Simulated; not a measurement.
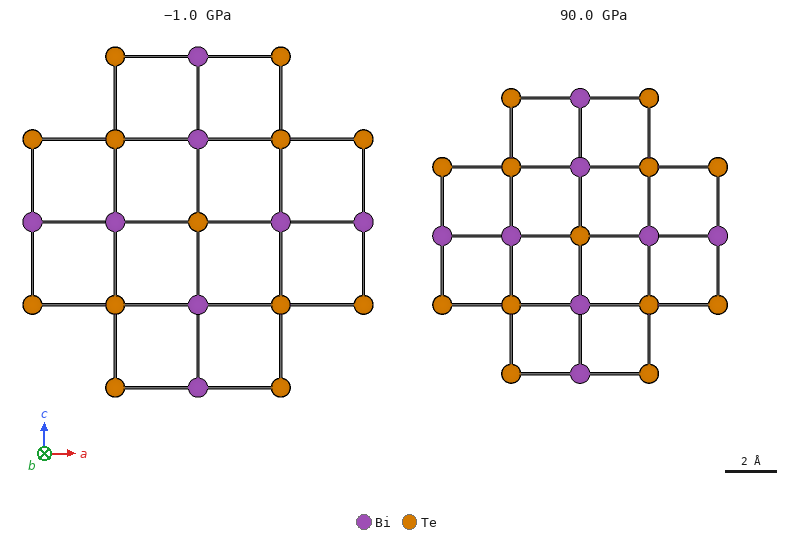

Crystalline BiTe (set up in Fm-3m), relaxed (cell and atoms) at several target pressures. The picture shows the first and the last member. Style: ball-and-stick. Shown: the conventional cell (4 times the calculation's cell), along the b axis. Lengths and directions refer to the drawn axes.

Computed with an electronic-structure code: DFT r2SCAN, scalar-relativistic, plane waves, PAW. Set-up: plane-wave cutoff 500 eV; k-point mesh 12 × 12 × 12 at −1.0 to 50.0, 14 × 14 × 14 at 90.0 GPa; occupations gaussian; smearing width 0.1 eV; no spin polarisation; cell and atoms relaxed; force threshold 0.008 eV/Å.

| pressure (GPa) | volume (Å³/atom) | a (Å) |
| --- | --- | --- |
| −1.0 | 34.525 | 6.512 |
| 0.0 | 33.801 | 6.467 |
| 1.0 | 33.194 | 6.428 |
| 4.0 | ? | ? |
| 12.0 | 28.792 | 6.130 |
| 25.0 | 25.922 | 5.919 |
| 50.0 | 22.747 | 5.667 |
| 90.0 | 19.915 | 5.421 |

Estimate the missing row from the others, and compare with the calculation.

Answer. Murnaghan's form V = V₀(1 + B′P/B₀)^(−1/B′), with V₀ = 33.801 Å³ from the row at zero pressure, fits the other rows with B₀ = 55.0 GPa and B′ = 3.71 (largest miss 0.082 Å³). At 4.0 GPa it gives 33.801 × (1 + 3.71 × 4.0/55.0)^(−1/3.71) = 31.693 Å³ per atom. The calculation gives 31.627 Å³/atom (a = 6.325 Å). The estimate is 0.066 Å³/atom too high. From the first member to the last: Bi–Te 3.256 → 2.711 Å.

The whole series:

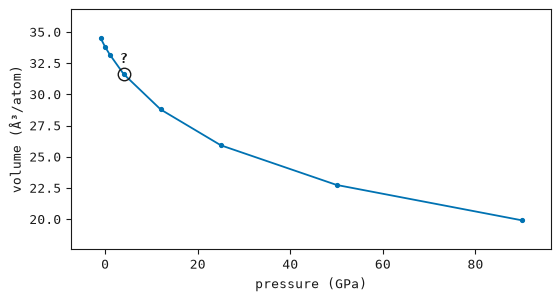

Timing: 8 of the runs behind this (inputs of 2 atoms) took 38 to 66 s of wall time each (median 63 s), on one thread of Arm Neoverse V2 (where recorded). Among them: r2SCAN cell relaxation, 38 s. Some hosts were shared with other jobs. The program was a development build.
